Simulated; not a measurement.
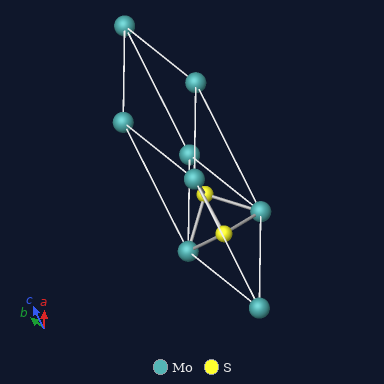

System: vacancy (removed S) in MoS₂. The picture shows the cell.

Starting cell:
```yaml
crystal:
  lattice:
    - [1.59260, 0.91950, 7.43830]
    - [-1.59260, 0.91950, 7.43830]
    - [0.00000, -1.83900, 7.43830]
  atoms:
    - { symbol: Mo, position: [0.99980, 0.99980, 0.99980] }
    - { symbol: S, position: [0.40310, 0.40310, 0.40310] }
    - { symbol: S, position: [0.26310, 0.26310, 0.26310] }
```

Method: charge states of a point defect in a periodic supercell, each relaxed, energies over the elements' standard states with the Fermi level at the host's valence band top, point-charge and potential alignment terms added, no band filling term, levels over that top; plane waves with PAW datasets; energies extrapolated to zero smearing. Level: PBE, allowed.

- host atoms in supercell: 39
- wave cutoff: 420 eV
- k mesh: 2×2×2
- occupations: Gaussian
- smearing width: 0.01 eV
- k shift: (0.5, 0.5, 0.5) (mesh steps)
- start displacement: 0 Å
- defect kind: vacancy
- removed element: S
- added element: none
- defect place: (0.4031, 0.4031, 0.4031) (fraction of the host cell vector)
- host gap: 1.452 eV
- static dielectric xx yy zz: (12.87, 12.87, 3.27)

What does the calculation give for the formation energy of each charge state against the Fermi level?

The stable charge changes at 1.19 eV (0/−1) above the valence band top. Of the charges run, the lowest is 0 at the valence band top, 0 at mid-gap and −1 at the conduction band bottom, 1.45 eV higher. With the Fermi level at mid-gap the formation energy is 2.7 eV against the elements' standard states.

| charge | formation energy with the Fermi level at the valence band top (eV) |
| --- | --- |
| +2 | 3.73 |
| +1 | 2.98 |
| 0 | 2.68 |
| −1 | 3.87 |

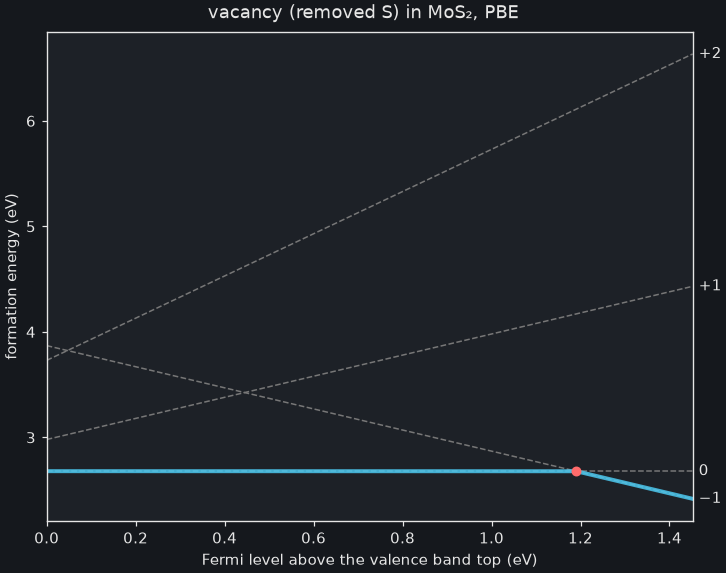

The thick line follows the lowest charge state; the axis spans the host's computed gap.

Keep in mind: a crossing between the sampled k points may be missed; the gap is small or closes, and spin-orbit coupling could change it; charged cell in a neutralising background; coarse k mesh; fractional moment from partly filled bands; narrow smearing for a metal; potential alignment in doubt; small supercell; symmetry that the supercell leaves at the site kept.

Wall-clock times: PBE relaxation (4 runs, 38 atoms), 41 to 89 s each on 4 threads of Intel Xeon 6975P-C (Granite Rapids); PBE single point (39 atoms), 65 s on 4 threads of AMD EPYC (Zen 3). Launch command: `dft run input.yaml --threads 4 --pin off --max-ram 10240MiB --backend cpu --events-out ev --progress --plain --runs-dir out`. The times give a sense of scale, and aren't a controlled comparison. The machines were shared with other jobs. The program was a development build.
